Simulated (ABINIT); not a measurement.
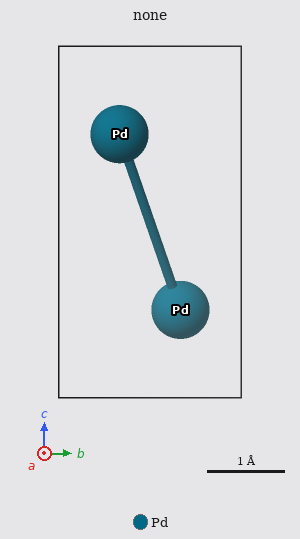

Solid Pd (set up in P6_3/mmc), relaxed (cell and atoms) with several dispersion corrections. The picture shows the result with none. A ball-and-stick model of the cell of the calculation, seen along the a axis.

Computed with ABINIT 10.8.3: PBE, JTH PAW PBE v2.0. Settings: plane-wave cutoff 598.7 eV; k-point mesh 11 × 11 × 6; occupations fermi-dirac; smearing width 0.05 eV; no spin polarisation.

```json
{"dispersion correction": "none", "volume (Å³/atom)": "15.384", "a (Å)": "2.774", "c (Å)": "4.618"}
{"dispersion correction": "D3", "volume (Å³/atom)": "?", "a (Å)": "?", "c (Å)": "?"}
{"dispersion correction": "D2", "volume (Å³/atom)": "14.770", "a (Å)": "2.731", "c (Å)": "4.572"}
{"dispersion correction": "D3(BJ)", "volume (Å³/atom)": "14.765", "a (Å)": "2.735", "c (Å)": "4.559"}
```

> Fill in the missing row.

With D3 the volume is the smallest of the series, below D3(BJ) (14.765). The calculation gives 14.735 Å³/atom (a = 2.733 Å, c = 4.557 Å). In order of volume: D3 < D3(BJ) ≈ D2 < none; the spread is 4.4 %.

Whether another phase lies lower wasn't checked.

Wall times with 2 atoms in the input: PBE cell relaxation, 3.9 min; PBE+D3(BJ) cell relaxation, 4.9 min; PBE+D3 cell relaxation, 5 min; PBE+D2 cell relaxation, 5.4 min. They ran on one thread of Arm Neoverse V2. Launch command: `abinit run.abi > log 2>&1`. Each time covers all that its run computed. The hosts were shared with other jobs, which can slow a run.
